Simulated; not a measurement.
Input structure:

```
C O
1.0
     2.46498    0.00000    0.00000
    -1.23249    2.13474    0.00000
     0.00000    0.00000   29.10765
C O
8 1
Direct
  0.00000 0.00000 0.29886
  0.66667 0.33333 0.29886
  0.00000 0.00000 0.41461
  0.33333 0.66667 0.41461
  0.00000 0.00000 0.53011
  0.66667 0.33333 0.53016
  0.00000 0.00000 0.65360
  0.33333 0.66667 0.64141
  0.00000 0.00000 0.70114
```

Question: Before looking at a picture, describe the arrangement of atoms.

Answer: The material is C8O. It has 9 atoms to the cell (8 C, 1 O). Every O atom has one C at 1.38 Å as neighbours. Taking every contact within bonding distance, one finds C 3 to 4 (mean 3.1). The contacts within bonding distance build C and C2O layers parallel to (001).

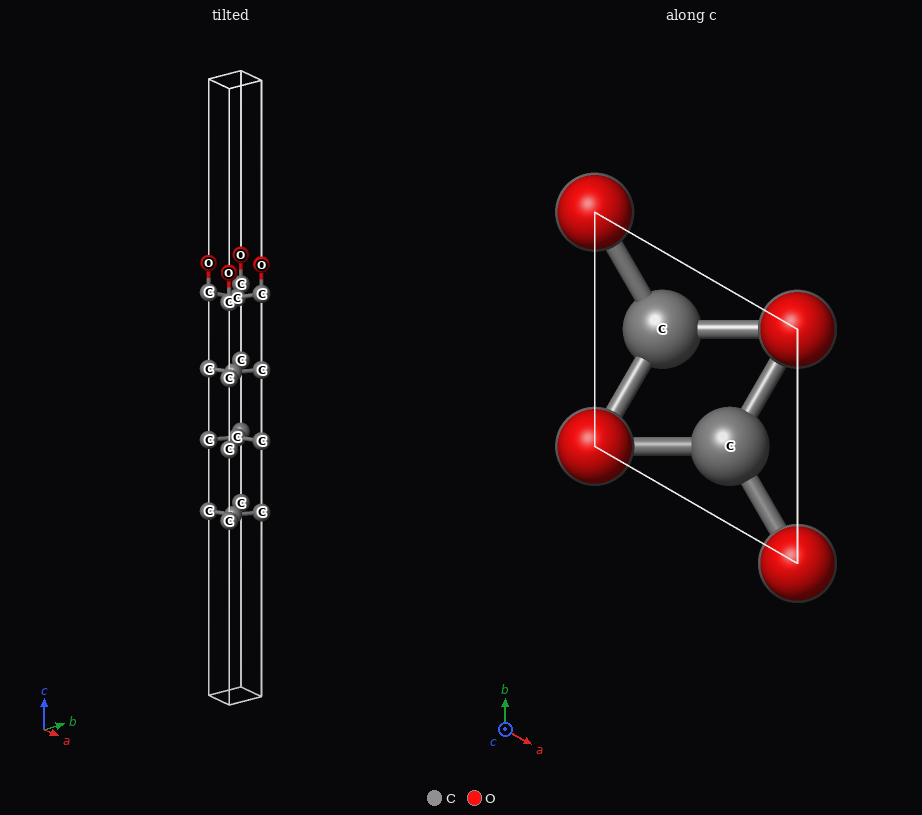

Crystal structure, ball-and-stick style, seen slightly off an axis and along the c axis. Thin lines show the simulation cell, with boundary atoms drawn in all their periodic places. Colours: carbon grey, oxygen red.

Its origin is a structure based on an entry of the Crystallography Open Database, from which, or from its relaxed cell, a slab was cut and an adsorbate added. The atoms were relaxed in a fixed cell with DFT PBE+D3(BJ), scalar-relativistic, plane waves, PAW, but for four held in place.

The PBE+D3(BJ) relaxation behind this (9 atoms in its input) needed 60 s of wall time on 2 threads of Arm Neoverse V2, with a peak memory of 0.4 GiB. The command was `dft run input.yaml --threads 2 --pin off --max-ram 5120MiB --backend cpu --events-out ev --progress --plain --runs-dir out`. The host was shared with other jobs. The program was a development build.
